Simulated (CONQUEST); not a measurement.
# A series of single points on MnI$_{2}$

System: MnI$_{2}$ (P-3m1, 6 atoms in the cell).
Method: Kohn-Sham DFT of a periodic cell, PBE, PseudoDojo NC PBE, spin-polarised (CONQUEST 1.3).

The 7 runs differ only in the geometry, by an even scaling of the cell at fixed fractional positions. The structure derives from an entry of the Crystallography Open Database.

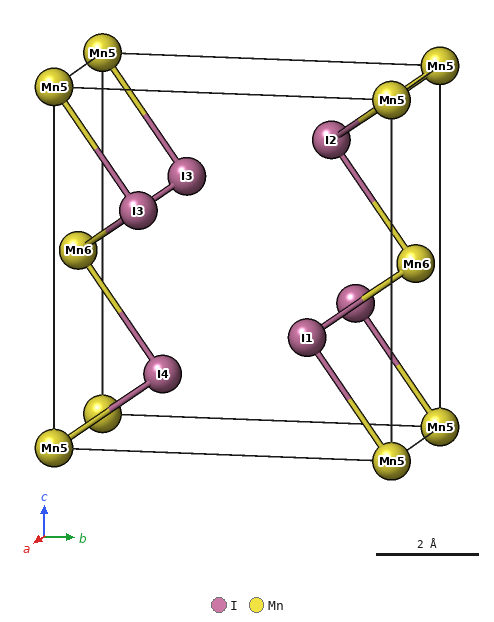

Figure 1. The structure of run 4 (ball-and-stick view of the cell of the calculation, seen slightly off an axis; atoms are numbered from 1 in the order of the input).

**Input of run 4**
```
IO.Title MnI2
IO.Coordinates coords.dat
IO.FractionalAtomicCoords T
IO.Iprint 2
IO.Iprint_init 1
General.NumberOfSpecies 2
General.PseudopotentialType hamann
AtomMove.TypeOfRun static
AtomMove.FullStress T
Grid.PointsAlongX 48
Grid.PointsAlongY 72
Grid.PointsAlongZ 80
DM.SolutionMethod diagon
Diag.MPMesh T
Diag.GammaCentred T
Diag.MPMeshX 7
Diag.MPMeshY 4
Diag.MPMeshZ 4
Diag.kT 0.00183747
minE.SCTolerance 1e-6
SC.MaxIters 100
IO.AtomChargeOutput T
Spin.SpinPolarised T
Spin.FixSpin F
SC.LinearMixingFactor 0.3
SC.MaxPulay 8
%block ChemicalSpeciesLabel
1 126.900 I
2 54.940 Mn
%endblock
%block I
Atom.SpinNeUp 3.5000
Atom.SpinNeDn 3.5000
%endblock
%block Mn
Atom.SpinNeUp 9.5000
Atom.SpinNeDn 5.5000
%endblock
```

Command:
```bash
OMP_NUM_THREADS=1 Conquest
```

Lattice vectors (Å) and fractional positions of run 4:
```
   4.160000    0.000000    0.000000
   0.000000    6.820000    0.000000
   0.000000    0.000000    7.205331
I   0.000000  0.750000  0.333333
I   0.500000  0.750000  0.833333
I   0.000000  0.250000  0.666667
I   0.500000  0.250000  0.166667
Mn  0.000000  0.000000  0.000000
Mn  0.500000  0.000000  0.500000
```

Run 5 has the same physical settings and fractional positions; its lattice vectors (Å) are:
```
   4.187550    0.000000    0.000000
   0.000000    6.865167    0.000000
   0.000000    0.000000    7.253050
```

**Results, with one run withheld**

| run | volume per atom (Å³) | free energy per atom, from the lowest run given (meV) | pressure (GPa) | gap on the mesh (eV) |
| --- | --- | --- | --- | --- |
| 1 | 32.026 | 10.24 | 2.01 | 1.01 |
| 2 | 32.708 | 3.50 | 1.16 | 1.09 |
| 3 | 33.389 | 0.19 | 0.41 | 1.16 |
| 4 | 34.071 | 0.00 | −0.25 | 1.23 |
| 5 | 34.752 | ? | ? | ? |
| 6 | 35.433 | 6.97 | −1.37 | 1.35 |
| 7 | 36.115 | 13.85 | −1.87 | 1.40 |

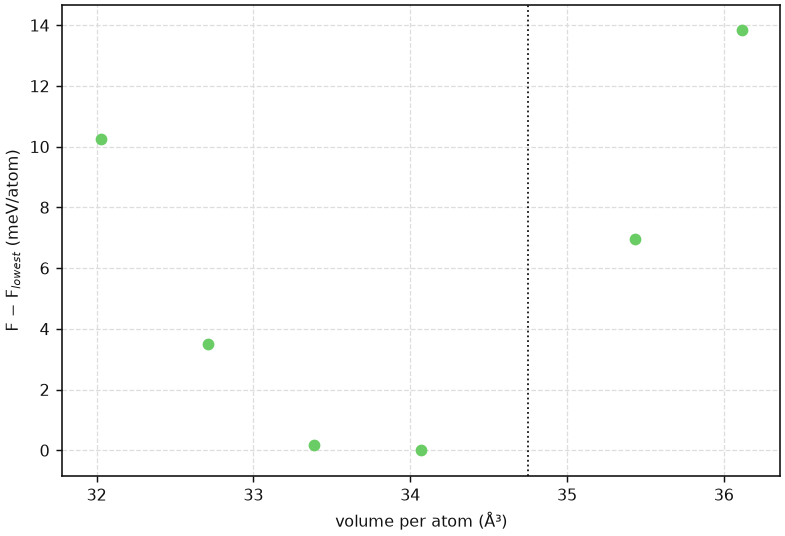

Figure 2. Free energy per atom of the runs given; the dotted line marks run 5.

What should run 5 give?

A cubic polynomial in V^(−2/3) (the Birch–Murnaghan form), fitted to the 6 runs given, misses them by at most 0.07 meV per atom. With x = V^(−2/3) − 0.09546 Å⁻², it reads F = −0.25464 − 345.24 x + 8.4128e+05 x² + 4.9417e+06 x³ (meV per atom). At run 5 it gives 2.30 meV per atom, and the run itself gives 2.30. The slope of the fit gives a pressure −dF/dV of −0.85 GPa there, and the run prints −0.82 GPa. The fit has its minimum at 33.796 Å³ per atom, where V d²F/dV² gives 32.6 GPa. Cell shape and fractional positions are held, so this is the stiffness under even scaling; the relaxed bulk modulus wasn't computed and can be far lower in a crystal of layers, chains or molecules like this one. The gap on the mesh goes, without turning, from 1.01 eV in run 1 to 1.40 eV in run 7; run 5 has 1.29 eV. These are gaps of this functional on this mesh, which can miss the band edges; they aren't the measured gap.

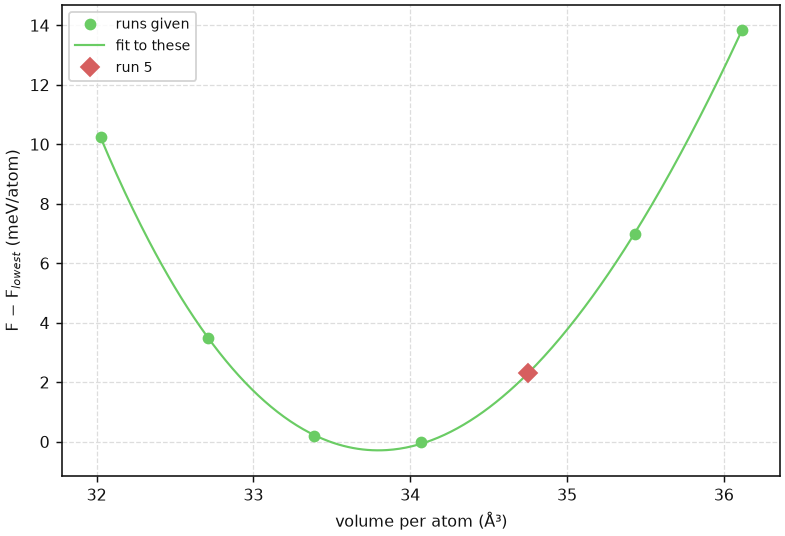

Figure 3. The fit and the withheld run.

**Some lines of the output (run 5)**
```
[...]
          Free Energy (E-TS)               :      -269.615530926395593 Ha
          DFT Total Energy                 :      -269.636698411720829 Ha
          Free Energy (E-TS)               :      -269.629740113831303 Ha
          DFT Total Energy                 :      -269.646057454875290 Ha
          Free Energy (E-TS)               :      -269.650411727311848 Ha
          DFT Total Energy                 :      -269.637770576389869 Ha
          DFT Total Energy                 :      -269.648394015928034 Ha
          DFT Total Energy                 :      -269.648696574527207 Ha
          DFT Total Energy                 :      -269.648676529602085 Ha
          DFT Total Energy                 :      -269.648716441707961 Ha
          DFT Total Energy                 :      -269.648720299253512 Ha
          DFT Total Energy                 :      -269.648720298853618 Ha
      |* DFT total energy        =      -269.648720298853618 Ha
    force: Average pressure:     -0.81767667 GPa
```

Notes: With a small basis of atomic orbitals these values can differ much from converged plane-wave results.

Cost: 7 timed runs behind this (PBE equation of state) needed 76 to 96 s of wall time each (median 86 s), on one thread of Intel Xeon Platinum 8488C (Sapphire Rapids). The hosts were shared with other jobs.
